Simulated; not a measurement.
# Geometry relaxation of Mg$_{16}$TeO$_{15}$ (part 1 of 3)

- system: Mg$_{16}$TeO$_{15}$ (defect cell, 32 atoms in the cell)
- method: DFT PBE, scalar-relativistic, plane waves, PAW, no spin polarisation

The structure derives from a Materials Project entry. It belongs to a series of runs on one base structure; here: Te_O, charge +0, atoms relaxed at the host's cell.

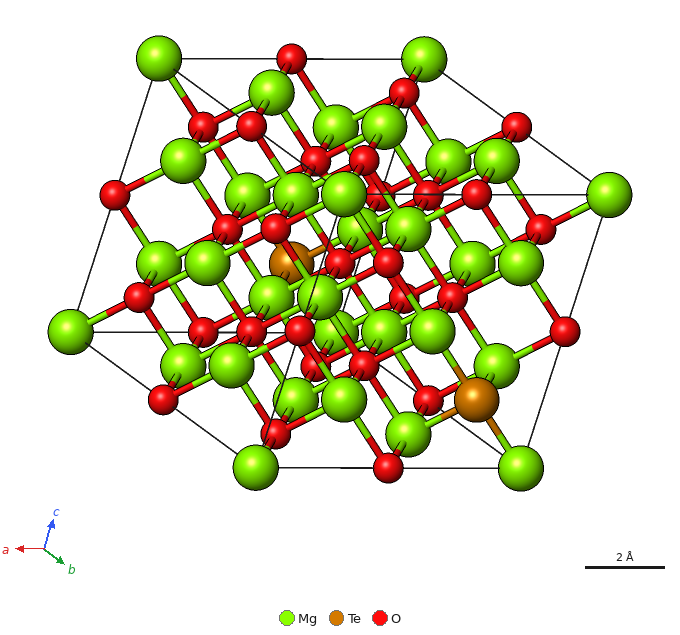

The input geometry (ball-and-stick view of the cell of the calculation, seen at an oblique angle). Near neighbours in the crystal (not all of them lie inside the picture): Mg has 5 O at 2.13 Å and 1 Te at 2.13 Å; Mg has 6 O at 2.13 Å; Te has 6 Mg at 2.13 Å; O has 6 Mg at 2.13 Å.

Input file:
```yaml
crystal:
  lattice:
    - [4.2535896649, -4.2535896649, 4.2535896649]
    - [-4.2535896649, 4.2535896649, 4.2535896649]
    - [-4.2535896649, -4.2535896649, -4.2535896649]
  atoms:
    - { symbol: Mg, position: [0.25, 0.75, 0.0] }
    - { symbol: Mg, position: [0.5, 0.75, 0.75] }
    - { symbol: Mg, position: [0.75, 0.75, 0.5] }
    - { symbol: Mg, position: [0.0, 0.0, 1.0] }
    - { symbol: Mg, position: [0.25, 0.0, 0.75] }
    - { symbol: Mg, position: [0.0, 0.75, 0.25] }
    - { symbol: Mg, position: [0.75, 0.25, 0.0] }
    - { symbol: Mg, position: [0.5, 0.0, 0.5] }
    - { symbol: Mg, position: [0.75, 0.0, 0.25] }
    - { symbol: Mg, position: [0.0, 0.25, 0.75] }
    - { symbol: Mg, position: [0.5, 0.5, 0.0] }
    - { symbol: Mg, position: [0.25, 0.25, 0.5] }
    - { symbol: Mg, position: [0.75, 0.5, 0.75] }
    - { symbol: Mg, position: [0.5, 0.25, 0.25] }
    - { symbol: Mg, position: [0.0, 0.5, 0.5] }
    - { symbol: Mg, position: [0.25, 0.5, 0.25] }
    - { symbol: Te, position: [0.25, 0.0, 0.25] }
    - { symbol: O, position: [0.5, 0.0, 0.0] }
    - { symbol: O, position: [0.75, 0.0, 0.75] }
    - { symbol: O, position: [0.0, 0.25, 0.25] }
    - { symbol: O, position: [0.25, 0.25, 0.0] }
    - { symbol: O, position: [0.0, 0.0, 0.5] }
    - { symbol: O, position: [0.75, 0.5, 0.25] }
    - { symbol: O, position: [0.5, 0.25, 0.75] }
    - { symbol: O, position: [0.75, 0.25, 0.5] }
    - { symbol: O, position: [0.0, 0.5, 0.0] }
    - { symbol: O, position: [0.5, 0.75, 0.25] }
    - { symbol: O, position: [0.25, 0.5, 0.75] }
    - { symbol: O, position: [0.75, 0.75, 0.0] }
    - { symbol: O, position: [0.5, 0.5, 0.5] }
    - { symbol: O, position: [0.0, 0.75, 0.75] }
    - { symbol: O, position: [0.25, 0.75, 0.5] }
  host:
    lattice:
      - [0.0, 2.1267948325, 2.1267948325]
      - [2.1267948325, 0.0, 2.1267948325]
      - [2.1267948325, 2.1267948325, 0.0]
    atoms:
      - { symbol: Mg, position: [0.0, 0.0, 0.0] }
      - { symbol: O, position: [0.5, 0.5, 0.5] }
basis:
  ecutwfc: 420
  xc_grid: 2
kpoints:
  mp_grid: { grid: [2, 2, 2], shift: [0.5, 0.5, 0.5] }
hamiltonian:
  xc: pbe
scf:
  occupations: { method: gaussian, width: 0.02 }
output:
  forces: true
  stress: false
  eigenvalues: true
  charged_corrections: { defect_position: [0.25, 0.0, 0.25] }
  write_density: true
  write_potential: true
  elf: true
  volumetric_format: npy
relax:
  adjacent_minimum: "off"
  f_tol: 0.03
  max_steps: 40
```

Command:
```bash
dft run input.yaml --threads 8 --pin off --max-ram 16384MiB --backend cpu --events-out ev --progress --plain --runs-dir out
```

The program's output:
```
Engine: dft, aarch64-unknown-linux-gnu
Pseudopotentials: kind: paw
Pseudopotential: Mg, paw, valence charge 10, recommended cutoff 420 eV (normal), Mg.paw
Pseudopotential: Te, paw, valence charge 16, recommended cutoff 420 eV (normal), Te.paw
Pseudopotential: O, paw, valence charge 6, recommended cutoff 420 eV (normal), O.paw
Functional definition: PBE
  parameter kappa = 0.804
  parameter beta = 0.06672455060314922
  exchange = pbe_x(kappa = kappa, mu = beta*pi^2/3)
  correlation = pbe_c(beta = beta)
Crystal: 32 atoms, lattice volume = 307.841 Å³
Basis set: ecut = 420 eV, 6051 PW (Γ), exchange–correlation on 100×100×100 points (8 copies of the dense FFT grid, shifted against one another)
Bands: 165, of which v1, the nominal top of the filled ones, is band 133 counted from 1 (132 counted from 0)
Symmetry: 48 space group operations
Space group: Im-3m (ITA 229), of the structure as read, at distance tolerance 6.8e-5 Å
k-points: 2 of 8
Non-local potential: Mg, projectors of the file, l = 0: 3, l = 1: 2, l = 2: 1
Non-local potential: Te, projectors of the file, l = 0: 2, l = 1: 2, l = 2: 2, l = 3: 2
Non-local potential: O, projectors of the file, l = 0: 2, l = 1: 2, l = 2: 1
PAW form: soft (Blöchl's): semilocal exchange-correlation on the pseudo side does not see the compensation charge
PAW one-centre angular grid: Mg, 110 points (default); XC on 64 Gauss nodes
PAW one-centre angular grid: Te, 590 points (default); XC on 64 Gauss nodes
PAW one-centre angular grid: O, 110 points (default); XC on 64 Gauss nodes
Initial density: superposition of atomic densities (neutral atoms: chi_scale 0, normalization atom), corrected by the library's trained network
Initial wavefunctions: pseudopotential atomic-orbital guess
Functional: x = pbe(κ = 0.804, μ = 0.2195149727645171), c = pbe(β = 0.06672455060314922)
SCF iter   1: F=—  HF=-46302.295687 eV  |F-HF|=—  |Δ(HF+E_count)|=         —  Δρ=4.37e-3  dr2=1.65e-1  ethr=1.77e-3  ⟨swp⟩=6.0  Hψ=1420  notcnv=0  defer=21
preconditioner: auto → Resta (q_TF=auto, 2.663 Å⁻¹)  ε∞=3.4  [insulator: Δε(μ)=5.361 eV  Ē_g=15.413 eV  σ=0.020 eV  W_gap=1.00  n_scr=86 (ndim 8)  ℏωp=23.9 eV  f_vac=0.000  D(μ)=0.00/eV (n_scr^D=0)  ε∞_Penn≈3.4]
SCF iter   2: F=—  HF=-46302.251893 eV  |F-HF|=—  |Δ(HF+E_count)|=   4.38e-2  Δρ=2.53e-3  dr2=4.62e-2  ethr=6.22e-5  ⟨swp⟩=3.0  Hψ=490  notcnv=0  defer=56
SCF iter   3: F=—  HF=-46302.235248 eV  |F-HF|=—  |Δ(HF+E_count)|=   1.66e-2  Δρ=1.53e-3  dr2=6.95e-3  ethr=1.74e-5  ⟨swp⟩=3.0  Hψ=454  notcnv=0  defer=56
SCF iter   4: F=—  HF=-46302.233166 eV  |F-HF|=—  |Δ(HF+E_count)|=   2.08e-3  Δρ=3.48e-4  dr2=2.46e-4  ethr=2.61e-6  ⟨swp⟩=2.0  Hψ=418  notcnv=0  defer=56
SCF iter   5: F=—  HF=-46302.233190 eV  |F-HF|=—  |Δ(HF+E_count)|=   2.39e-5  Δρ=1.14e-4  dr2=3.45e-5  ethr=9.25e-8  ⟨swp⟩=2.0  Hψ=488  notcnv=0  defer=56
SCF iter   6: F=-46302.233182 eV  HF=-46302.233186 eV  |F-HF|=4.79e-6  |Δ(HF+E_count)|=   3.75e-6  Δρ=5.26e-5  dr2=6.54e-6  ethr=8.46e-9  ⟨swp⟩=18.5  Hψ=3567  notcnv=0
SCF 1 converged in 6 iterations: F = -46302.233182 eV  dr2 = 6.54e-6
  greatest PAW one-centre occupation: 1.000 electrons in one spin orbital (limit 2), on the Mg atom at site 11 (counted from 0), in its partial waves of l = 1
relax step   1: F+E_penalty+E_count = -46302.23318168 eV  Δ(F+E_penalty+E_count) = +0.000e0 eV  max|allowed force component| = 8.640e0 eV/Å  Δτ_max = 0.0000 Å  (6 SCF iters, dr2 threshold 2.25e-5 eV, accepted)
Initial density: handed on by an earlier stage of this run
Initial wavefunctions: those handed on with the density
iter 1 solved again at ethr=3.00e-4 eV; its pass at ethr=3.10e-3 eV (dr2=7.99e-1 eV) is discarded
SCF iter   1: F=—  HF=-46308.580585 eV  |F-HF|=—  |Δ(HF+E_count)|=         —  Δρ=1.96e-2  dr2=7.99e-1  ethr=3.00e-4  ⟨swp⟩=1.0  Hψ=1278  notcnv=0  defer=46
preconditioner: auto → Resta (q_TF=auto, 2.663 Å⁻¹)  ε∞=3.4  [insulator: Δε(μ)=4.333 eV  Ē_g=15.393 eV  σ=0.020 eV  W_gap=1.00  n_scr=86 (ndim 8)  ℏωp=23.9 eV  f_vac=0.000  D(μ)=0.00/eV (n_scr^D=0)  ε∞_Penn≈3.4]
SCF iter   2: F=—  HF=-46308.452371 eV  |F-HF|=—  |Δ(HF+E_count)|=   1.28e-1  Δρ=9.79e-3  dr2=2.01e-1  ethr=3.00e-4  ⟨swp⟩=2.0  Hψ=363  notcnv=0  defer=46
SCF iter   3: F=—  HF=-46308.426614 eV  |F-HF|=—  |Δ(HF+E_count)|=   2.58e-2  Δρ=3.44e-3  dr2=2.92e-2  ethr=7.56e-5  ⟨swp⟩=2.5  Hψ=589  notcnv=0  defer=54
SCF iter   4: F=—  HF=-46308.420489 eV  |F-HF|=—  |Δ(HF+E_count)|=   6.12e-3  Δρ=6.06e-4  dr2=6.61e-4  ethr=1.10e-5  ⟨swp⟩=2.5  Hψ=483  notcnv=0  defer=54
SCF iter   5: F=—  HF=-46308.420586 eV  |F-HF|=—  |Δ(HF+E_count)|=   9.63e-5  Δρ=2.50e-4  dr2=1.21e-4  ethr=2.48e-7  ⟨swp⟩=2.0  Hψ=474  notcnv=0  defer=54
SCF iter   6: F=-46308.420567 eV  HF=-46308.420571 eV  |F-HF|=4.07e-6  |Δ(HF+E_count)|=   1.45e-5  Δρ=6.48e-5  dr2=9.75e-6  ethr=3.76e-8  ⟨swp⟩=15.0  Hψ=2790  notcnv=0
SCF 2 converged in 6 iterations: F = -46308.420567 eV  dr2 = 9.75e-6
  greatest PAW one-centre occupation: 1.000 electrons in one spin orbital (limit 2), on the Mg atom at site 13 (counted from 0), in its partial waves of l = 0
relax step   2: F+E_penalty+E_count = -46308.42056720 eV  Δ(F+E_penalty+E_count) = -6.187e0 eV  max|allowed force component| = 1.614e0 eV/Å  Δτ_max = 0.1994 Å  (6 SCF iters, dr2 threshold 1.00e-4 eV, accepted)
SCF iter   1: F=—  HF=-46309.053490 eV  |F-HF|=—  |Δ(HF+E_count)|=         —  Δρ=6.89e-3  dr2=1.41e-1  ethr=6.03e-4  ⟨swp⟩=4.0  Hψ=654  notcnv=0  defer=51
preconditioner: auto → Resta (q_TF=auto, 2.663 Å⁻¹)  ε∞=3.4  [insulator: Δε(μ)=4.792 eV  Ē_g=15.413 eV  σ=0.020 eV  W_gap=1.00  n_scr=86 (ndim 8)  ℏωp=23.9 eV  f_vac=0.000  D(μ)=0.00/eV (n_scr^D=0)  ε∞_Penn≈3.4]
SCF iter   2: F=—  HF=-46309.026542 eV  |F-HF|=—  |Δ(HF+E_count)|=   2.69e-2  Δρ=3.14e-3  dr2=2.99e-2  ethr=5.29e-5  ⟨swp⟩=2.0  Hψ=492  notcnv=0  defer=51
SCF iter   3: F=—  HF=-46309.021387 eV  |F-HF|=—  |Δ(HF+E_count)|=   5.15e-3  Δρ=1.14e-3  dr2=4.09e-3  ethr=1.12e-5  ⟨swp⟩=2.5  Hψ=527  notcnv=0  defer=51
SCF iter   4: F=—  HF=-46309.020644 eV  |F-HF|=—  |Δ(HF+E_count)|=   7.43e-4  Δρ=2.14e-4  dr2=6.51e-5  ethr=1.54e-6  ⟨swp⟩=2.0  Hψ=549  notcnv=0  defer=51
SCF iter   5: F=-46309.020652 eV  HF=-46309.020660 eV  |F-HF|=7.45e-6  |Δ(HF+E_count)|=   1.59e-5  Δρ=9.75e-5  dr2=1.61e-5  ethr=2.45e-8  ⟨swp⟩=17.0  Hψ=3060  notcnv=0
SCF 3 converged in 5 iterations: F = -46309.020652 eV  dr2 = 1.61e-5
relax step   3: F+E_penalty+E_count = -46309.02065213 eV  Δ(F+E_penalty+E_count) = -6.001e-1 eV  max|allowed force component| = 1.711e-1 eV/Å  Δτ_max = 0.0544 Å  (5 SCF iters, dr2 threshold 1.00e-4 eV, accepted)
SCF iter   1: F=—  HF=-46309.036906 eV  |F-HF|=—  |Δ(HF+E_count)|=         —  Δρ=1.10e-3  dr2=4.35e-3  ethr=2.02e-5  ⟨swp⟩=3.0  Hψ=546  notcnv=0  defer=51
preconditioner: auto → Resta (q_TF=auto, 2.663 Å⁻¹)  ε∞=3.4  [insulator: Δε(μ)=5.000 eV  Ē_g=15.395 eV  σ=0.020 eV  W_gap=1.00  n_scr=86 (ndim 8)  ℏωp=23.9 eV  f_vac=0.000  D(μ)=0.00/eV (n_scr^D=0)  ε∞_Penn≈3.4]
SCF iter   2: F=—  HF=-46309.036082 eV  |F-HF|=—  |Δ(HF+E_count)|=   8.24e-4  Δρ=5.03e-4  dr2=9.83e-4  ethr=1.64e-6  ⟨swp⟩=2.0  Hψ=402  notcnv=0  defer=51
SCF iter   3: F=—  HF=-46309.035772 eV  |F-HF|=—  |Δ(HF+E_count)|=   3.10e-4  Δρ=1.86e-4  dr2=1.21e-4  ethr=3.70e-7  ⟨swp⟩=2.0  Hψ=518  notcnv=0  defer=51
SCF iter   4: F=—  HF=-46309.035748 eV  |F-HF|=—  |Δ(HF+E_count)|=   2.43e-5  Δρ=3.99e-5  dr2=2.20e-6  ethr=4.54e-8  ⟨swp⟩=2.0  Hψ=513  notcnv=0  defer=51
SCF iter   5: F=-46309.035748 eV  HF=-46309.035748 eV  |F-HF|=3.07e-7  |Δ(HF+E_count)|=   4.00e-7  Δρ=1.74e-5  dr2=5.70e-7  ethr=6.88e-10  ⟨swp⟩=14.5  Hψ=2912  notcnv=0
SCF 4 converged in 5 iterations: F = -46309.035748 eV  dr2 = 5.70e-7
relax step   4: F+E_penalty+E_count = -46309.03574792 eV  Δ(F+E_penalty+E_count) = -1.510e-2 eV  max|allowed force component| = 1.825e-3 eV/Å  Δτ_max = 0.0114 Å  (5 SCF iters, dr2 threshold 1.83e-6 eV, accepted)
iter 1 solved again at ethr=2.13e-10 eV; its pass at ethr=3.10e-3 eV (dr2=5.67e-7 eV) is discarded
SCF iter   1: F=—  HF=-46309.035744 eV  |F-HF|=—  |Δ(HF+E_count)|=         —  Δρ=1.74e-5  dr2=5.68e-7  ethr=2.13e-10  ⟨swp⟩=1.0  Hψ=776  notcnv=0
preconditioner: auto → Resta (q_TF=auto, 2.663 Å⁻¹)  ε∞=3.4  [insulator: Δε(μ)=5.031 eV  Ē_g=15.389 eV  σ=0.020 eV  W_gap=1.00  n_scr=86 (ndim 8)  ℏωp=23.9 eV  f_vac=0.000  D(μ)=0.00/eV (n_scr^D=0)  ε∞_Penn≈3.4]
SCF iter   2: F=-46309.035748 eV  HF=-46309.035748 eV  |F-HF|=1.39e-8  |Δ(HF+E_count)|=   4.52e-6  Δρ=6.87e-6  dr2=7.62e-8  ethr=3.76e-11  ⟨swp⟩=6.0  Hψ=1984  notcnv=0
SCF 5 converged in 2 iterations: F = -46309.035748 eV  dr2 = 7.62e-8
relax step   5: F+E_penalty+E_count = -46309.03574817 eV  Δ(F+E_penalty+E_count) = -2.533e-7 eV  max|allowed force component| = 1.738e-3 eV/Å  Δτ_max = 0.0000 Å  (2 SCF iters, accepted)
```

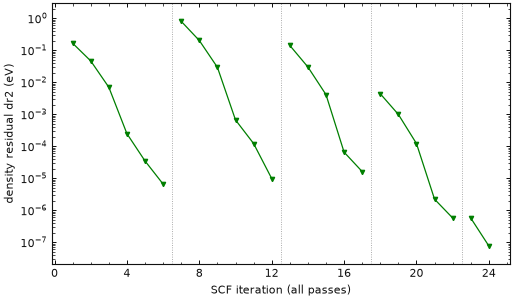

Convergence of the self-consistent field: density residual dr2 against the SCF iteration. The dotted lines part the SCF passes of the relaxation: geometry steps, rejected trials and re-solves on a re-selected basis. The 5 passes take 2 to 6 iterations each, 24 in all.

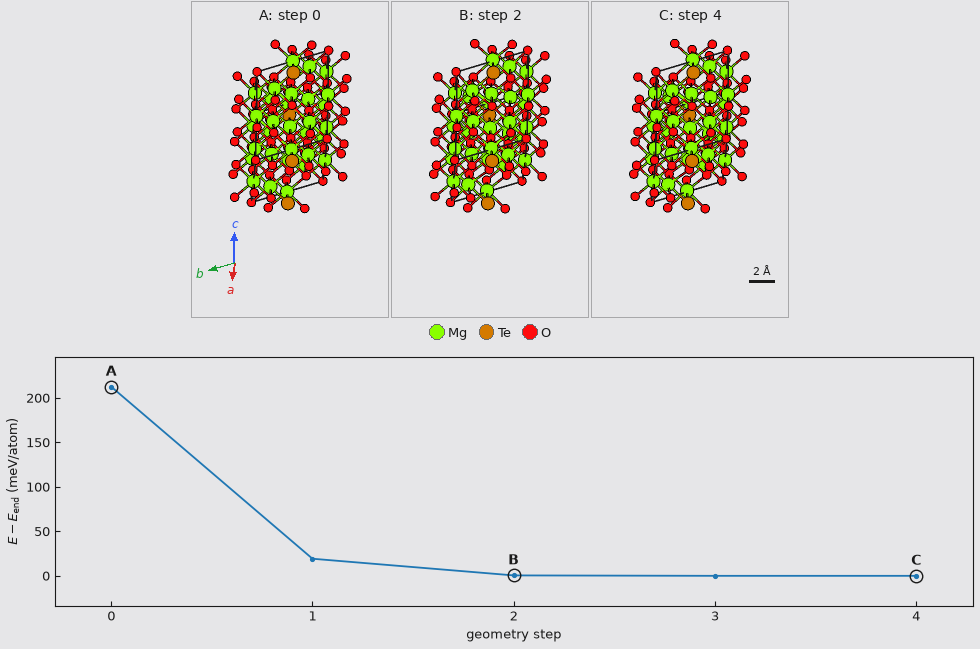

Frames of the relaxation (ball-and-stick view of the cell of the calculation (origin shifted), with bonded neighbours outside it, seen at an oblique angle) above the curves, on which the letters mark them (the first geometry is step 0 here and step 1 in the log).

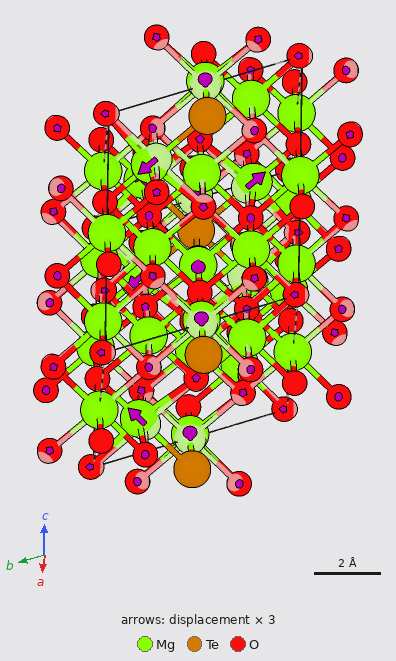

Start (faint) and end (solid) with the displacements as pink arrows, magnified 3 times (ball-and-stick view of the cell of the calculation (origin shifted), with bonded neighbours outside it, seen at an oblique angle). The energy falls by 213 meV per atom in 4 geometry steps. Largest force component: 8.6 eV/Å at the start, 0.0017 eV/Å at the end. The largest moves, 0.26 Å, are those of Mg1, Mg4, Mg6, Mg8, Mg12 and Mg14. Largest moves by element: Mg 0.26 Å, O 0.09 Å. Te stays in place. The cell stays as it was. Among the contacts that change: Mg12–Te17 2.127 → 2.388 Å, Mg12–O28 2.127 → 1.865 Å, Mg12–O20 2.127 → 2.199 Å, Mg10–O21 2.127 → 2.064 Å. Among the angles that change: Mg1–O31–Mg4 90.0° → 100.3°, O18–Mg1–O26 180.0° → 169.7°, Mg1–O31–Mg15 90.0° → 83.1°. (Atoms are counted from 1 in the order of the input.)

```
SCF converged after 2 iterations
Free energy (F): -46309.035748 eV
Harris-Foulkes:  -46309.035748 eV  (|F-HF|=1.39e-8)
Internal energy: -46309.035748 eV  (E = F + TS)
E sigma→0 (E₀):  -46309.035748 eV
Fermi energy:    12.452540 eV
--- Per-component energies (eV) ---
  E_band       = -4746.212859
  E_kinetic    = 4120.379359
  E_local      = -26093.203935  (includes V_loc(G=0)·N_el)
  E_nonlocal   = 1931.415916
  E_hartree    = 9407.145263
  E_xc         = -1744.088838
  E_vxc        = -2180.926477  (∫ρ·V_xc dr)
  E_paw        = -11702.521692  (= ΣΔE_a)
  E_vpaw       = -1338.199374  (= ΣTr[D̂ρ^β])
  E_aug_tail   = 0.037227  (compensation charges beyond the density's cutoff)
  E_ewald      = -22228.199048
  E_smearing   = -0.000000  (= −TS)
  E_closure    = 0.000000  (closes the sum)
  Σ components = -46309.035748   (vs F -46309.035748, Δ=0.00e0)
--- Forces (eV/Å), atoms counted from 1 ---
  atom   1  Mg     0.00173760     0.00000000    -0.00000000
  atom   2  Mg    -0.00000000    -0.00000000    -0.00000000
  atom   3  Mg     0.00000000     0.00000000     0.00000000
  atom   4  Mg    -0.00000000     0.00173760     0.00000000
  atom   5  Mg    -0.00000000     0.00000000    -0.00000000
  atom   6  Mg    -0.00000000    -0.00000000    -0.00173760
  atom   7  Mg     0.00000000     0.00000000    -0.00000000
  atom   8  Mg    -0.00000000    -0.00173760     0.00000000
  atom   9  Mg    -0.00000000     0.00000000    -0.00000000
  atom  10  Mg     0.00000000     0.00000000     0.00000000
  atom  11  Mg    -0.00000000     0.00000000    -0.00000000
  atom  12  Mg    -0.00173760     0.00000000     0.00000000
  atom  13  Mg    -0.00000000     0.00000000     0.00000000
  atom  14  Mg    -0.00000000    -0.00000000     0.00173760
  atom  15  Mg    -0.00000000    -0.00000000    -0.00000000
  atom  16  Mg    -0.00000000    -0.00000000     0.00000000
  atom  17  Te     0.00000000     0.00000000     0.00000000
  atom  18  O     -0.00028114    -0.00000000    -0.00028114
  atom  19  O     -0.00000000     0.00000000     0.00000000
  atom  20  O      0.00028114    -0.00028114    -0.00000000
  atom  21  O      0.00000000    -0.00028114    -0.00028114
  atom  22  O      0.00028114     0.00000000     0.00028114
  atom  23  O     -0.00000000     0.00000000    -0.00000000
  atom  24  O      0.00028114     0.00028114    -0.00000000
  atom  25  O     -0.00000000     0.00028114    -0.00028114
  atom  26  O     -0.00028114    -0.00000000     0.00028114
  atom  27  O     -0.00028114     0.00028114     0.00000000
  atom  28  O      0.00000000     0.00000000    -0.00000000
  atom  29  O      0.00000000    -0.00028114     0.00028114
  atom  30  O      0.00028114     0.00000000    -0.00028114
  atom  31  O     -0.00028114    -0.00028114     0.00000000
  atom  32  O     -0.00000000     0.00028114     0.00028114
  max |Σ_I F_I| component: 7.05e-19 eV/Å
--- Band table (eV) ---
```

The PBE relaxation behind this (32 atoms in its input) needed 7.3 s of wall time on 8 threads of Arm Neoverse V2, with a peak memory of 0.82 GiB. The machine was shared, and the program was a development build.
